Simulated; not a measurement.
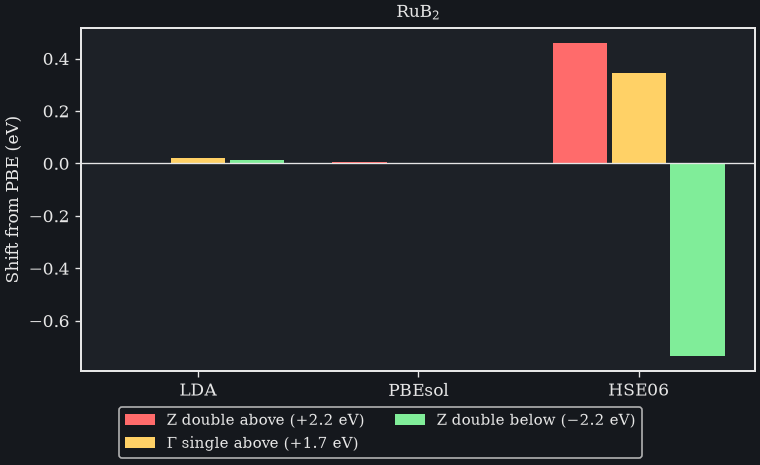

Levels near the Fermi level of RuB2, space group Pmmn (No. 59), 6 atoms in the cell (a = 2.87 Å, b = 4.64 Å, c = 4.04 Å, α = 90.00°, β = 90.00°, γ = 90.00°), a metal, by four methods on one cell, as shifts from PBE. Each level is counted from the Fermi level of its run and named by k point, degeneracy (spin aside) and side; the legend gives its PBE energy. In reduced coordinates of the cell that was run, Z is (0, −0.5, 0).

Q: Which method departs most from PBE, and how?

A: HSE06: it moves Z double above by +0.46 eV, Γ single above by +0.35 eV and Z double below by −0.73 eV. Exact exchange pushes filled levels down from the Fermi level and so widens the occupied bands. At these levels the other methods stay within 0.02 eV of PBE.

| method | Z double above (eV) | Γ single above (eV) | Z double below (eV) |
| --- | --- | --- | --- |
| LDA | 2.19 | 1.77 | −2.17 |
| PBE | 2.19 | 1.75 | −2.18 |
| PBEsol | 2.19 | 1.75 | −2.19 |
| HSE06 | 2.65 | 2.10 | −2.92 |

Settings. LDA: built-in PAW, 9×6×7 k mesh, 420 eV cutoff, Fermi-Dirac smearing of 0.05 eV. PBE: built-in PAW, 9×6×7 k mesh, 420 eV cutoff, Fermi-Dirac smearing of 0.05 eV. PBEsol: built-in PAW, 8×6×6 k mesh in the self-consistent step, 420 eV cutoff, Fermi-Dirac smearing of 0.05 eV. HSE06: built-in PAW, 6×4×4 k mesh, 420 eV cutoff, Fermi-Dirac smearing of 0.05 eV. No run carries moments or holds spin-orbit coupling.

LDA, PBEsol and HSE06: the PAW data sets were made with another functional. LDA, PBE and PBEsol: the k mesh is thin for a metal, so its Fermi level is uncertain. HSE06: the k mesh is coarse, so the values aren't converged, least of all with exact exchange. The meshes or smearings differ, which moves the Fermi levels.

Run times: 4 timed runs behind this (inputs of 6 atoms) took 4.8 to 87 s of wall time each, on 2 threads of various AMD EPYC, Arm Neoverse and Intel Xeon processors, plus one NVIDIA H100 GPU for one of the runs. Among them: PBE single point, 4.8 s on 2 threads; LDA band structure, 35 s on 2 threads; HSE06 band structure, 87 s on one NVIDIA H100 GPU, with 2 threads. This isn't a like-for-like benchmark. The hosts were shared, and the program was a development build.
